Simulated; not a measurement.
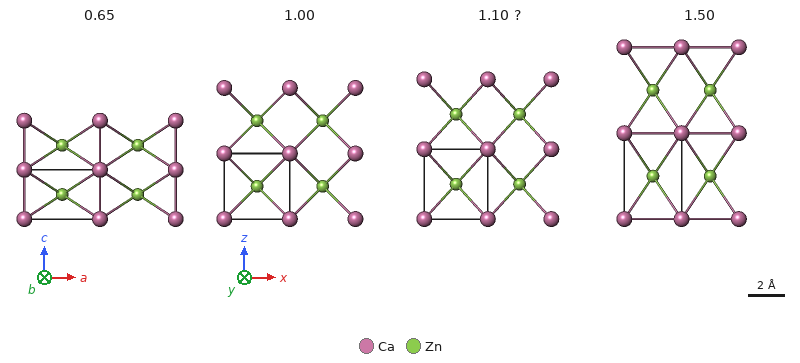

A crystal of CaZn (Pm-3m): the ratio of the cell's length along z to its lengths across, counted as 1 for the reference, is changed at fixed volume (a tetragonal or Bain path), with the atoms kept at their fractional coordinates. x, y and z are the Cartesian axes of the input. The picture is a ball-and-stick view of the cell of the calculation, repeated 2 × 2 × 2 with one cell outlined, seen along the b axis.

All numbers below come from DFT LDA, scalar-relativistic, plane waves, PAW. Settings: plane-wave cutoff 420 eV; k-point mesh 14 × 14 × 14; occupations gaussian; smearing width 0.15 eV; no spin polarisation. Energies (free energies at the smearing named) are counted from the cell as listed in its source, which wasn't relaxed.

```tsv
axial ratio over its reference value	E − E(ref) (meV/atom)
0.650	382
0.707	232
0.780	112
0.850	45
0.920	11
0.960	3
1.000	0
1.050	4
1.100	?
1.200	46
1.300	88
1.414	147
1.500	197
```

Question: Fill in the missing row.

Answer: A straight line between the two neighbours gives 18 meV/atom. A cubic through the four nearest rows (1.000, 1.050, 1.200, 1.300) gives, with Lagrange weights, (−0.3333)(0) + (1.0667)(4) + (0.3333)(46) + (−0.0667)(88) = 14 meV/atom. The calculation gives 14 meV/atom, so the cubic is right to the digits shown and the straight line 4 meV/atom too high, as the curve bends upwards here.

The whole profile:

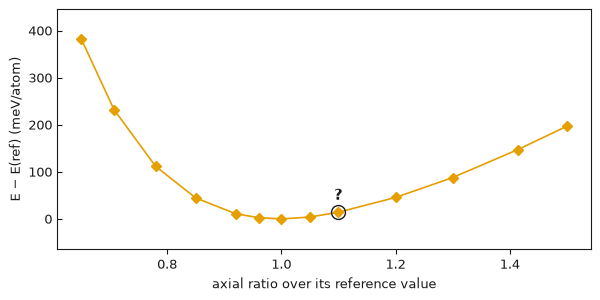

Run times: 13 of the runs behind this (LDA single point; inputs of 2 atoms) took 2 to 5.8 s of wall time each (median 5.3 s), on one thread (processor not recorded). Launch command: `dft run input.yaml --threads 1 --pin off --max-ram 1228MiB --backend cpu --events-out ev --progress --plain --runs-dir out`. The program was a development build.
